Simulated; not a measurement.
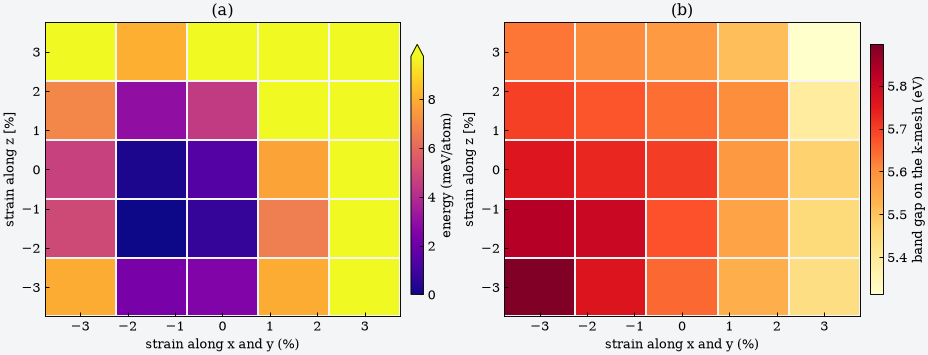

Li2O (Fm-3m, No. 225; 3 atoms in the cell). 
- The cell is strained homogeneously, by one strain along x and y and another along z, with fractional coordinates fixed (x, y and z along the cube axes).
- First axis: strain along x and y. Second axis: strain along z.
- The grid has 5 × 5 points.
- Points are written as (first, second).
- Energies: meV/atom, counted from the lowest grid point.
- The reference cell is the one listed in the database, not relaxed at this level.
- The calculation used an electronic-structure code, DFT r2SCAN, scalar-relativistic, plane waves, PAW. Settings: cutoff 500 eV, k-mesh 8×8×8, gaussian smearing 0.05 eV, no spin polarisation.

Panel (a) is the energy; panel (b) is the computed band gap on the k-mesh, in eV.

The picture shows one coloured cell a grid point, one colour for all values above the top of the scale.

> How does the band gap on the k-mesh vary over the map, and what is it at the lowest grid point?

It runs from 5.31 eV at (3.0 %, 3.0 %) to 5.90 eV at (−3.0 %, −3.0 %). At the lowest grid point, (−1.5 %, −1.5 %), it is 5.80 eV.

| strain along z ↓, strain along x and y → | −3.0 | −1.5 | 0.0 | 1.5 | 3.0 |
| --- | --- | --- | --- | --- | --- |
| 3.0 | 5.63 | 5.61 | 5.58 | 5.51 | 5.31 |
| 1.5 | 5.70 | 5.67 | 5.64 | 5.60 | 5.39 |
| 0.0 | 5.76 | 5.73 | 5.70 | 5.58 | 5.47 |
| −1.5 | 5.83 | 5.80 | 5.67 | 5.56 | 5.45 |
| −3.0 | 5.90 | 5.77 | 5.65 | 5.54 | 5.44 |
